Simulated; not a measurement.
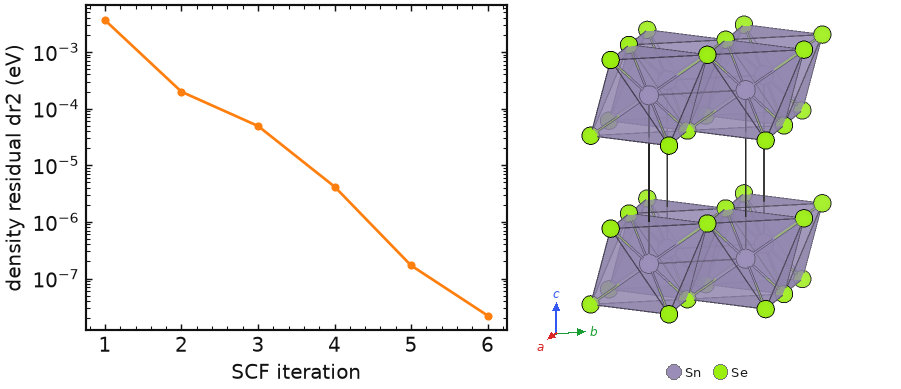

Beside the plot: the structure in its conventional cell.

The plot shows the SCF iterations of a calculation: density residual dr2. The starting density is a sum of atomic densities corrected by a trained network.

SnSe$_{2}$ (3 atoms in the cell), run with an electronic-structure code.

```
crystal:
  lattice:
    - [3.8574321122, 0.0, 0.0]
    - [-1.9287160561, 3.3406342025, 0.0]
    - [0.0, 0.0, 6.4064355836]
  atoms:
    - { symbol: Sn, position: [0.0, 0.0, 0.0] }
    - { symbol: Se, position: [0.3333333333, 0.6666666667, 0.2492177531] }
    - { symbol: Se, position: [0.6666666667, 0.3333333333, 0.7507822469] }
basis:
  ecutwfc: 420
kpoints:
  mp_grid: { grid: [12, 11, 5] }
hamiltonian:
  xc: pbe
scf:
  occupations: { method: gaussian, width: 0.02 }
  max_iter: 60
output:
  forces: true
  eigenvalues: true
  stress: true
```

Command:
```bash
dft run input.yaml --threads 1 --pin off --max-ram 2560MiB --backend cpu --events-out ev --progress --plain --runs-dir out
```

> How did this run end?

Converged, in 6 iterations. The residual falls at every step.

> Is anything amiss with this input?

The input holds an odd setting (a mesh that breaks the symmetry). The SCF closed; whether the result suffers isn't judged here.

Run time: a run of the calculation behind this (3 atoms in its input) took 32 s on one thread of Arm Neoverse V2, with a peak memory of 0.75 GiB. The host was shared, so the time is rough. The program was a development build.
